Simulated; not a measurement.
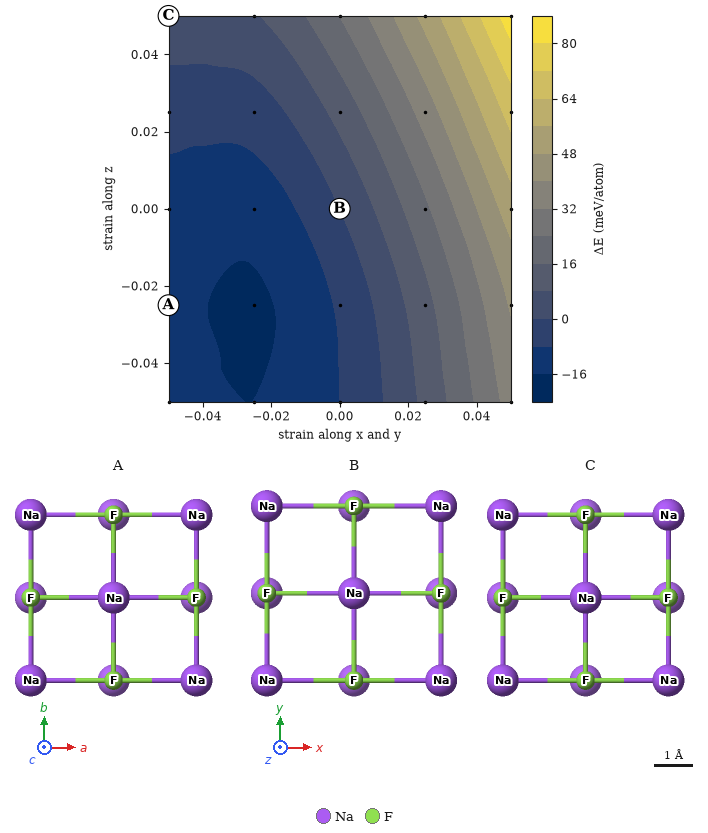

Energy scan for a crystal of NaF (Fm-3m), in which the cell is strained equally along x and y and separately along z, with the atoms kept at their fractional coordinates. x, y and z are the Cartesian axes of the input. The map is interpolated between the computed points (dots). The lettered frames are marked on it. The picture is a ball-and-stick view of the conventional cell (4 times the calculation's cell), seen along the c axis. Lengths and directions refer to the drawn axes.

Level of theory: DFT LDA, scalar-relativistic, plane waves, PAW. Set-up: plane-wave cutoff 420 eV; k-point mesh 8 × 8 × 8; occupations gaussian; smearing width 0.05 eV; no spin polarisation. Energies (free energies at the smearing named) are counted from the cell as listed in its source, which wasn't relaxed.

Where is the lowest point of the map, and what else does it tell?

Answer. In pairs of (strain along x and y; strain along z): the lowest computed point lies at (−0.025, −0.025) (−17.2 meV/atom), the highest at (0.050, 0.050) (84.4 meV/atom). The valley is tilted: raising the in-plane strain is made harder by raising the strain along z. Over the ranges scanned the energy rises more along the first axis, the in-plane strain. The pressure runs from −8.4 GPa at (0.050, 0.050) to 4.2 GPa at (−0.050, −0.050). The frames lie at A (−0.050, −0.025): −13.5 meV/atom, B (0.000, 0.000): 0.0 meV/atom, C (−0.050, 0.050): 4.7 meV/atom.

Run times: 25 of the runs behind this (LDA single point; inputs of 2 atoms) needed 0.4 to 0.62 s of wall time each (median 0.58 s), on one thread (processor not recorded). Launch command: `dft run input.yaml --threads 1 --pin off --max-ram 1228MiB --backend cpu --events-out ev --progress --plain --runs-dir out`. The program was a development build.
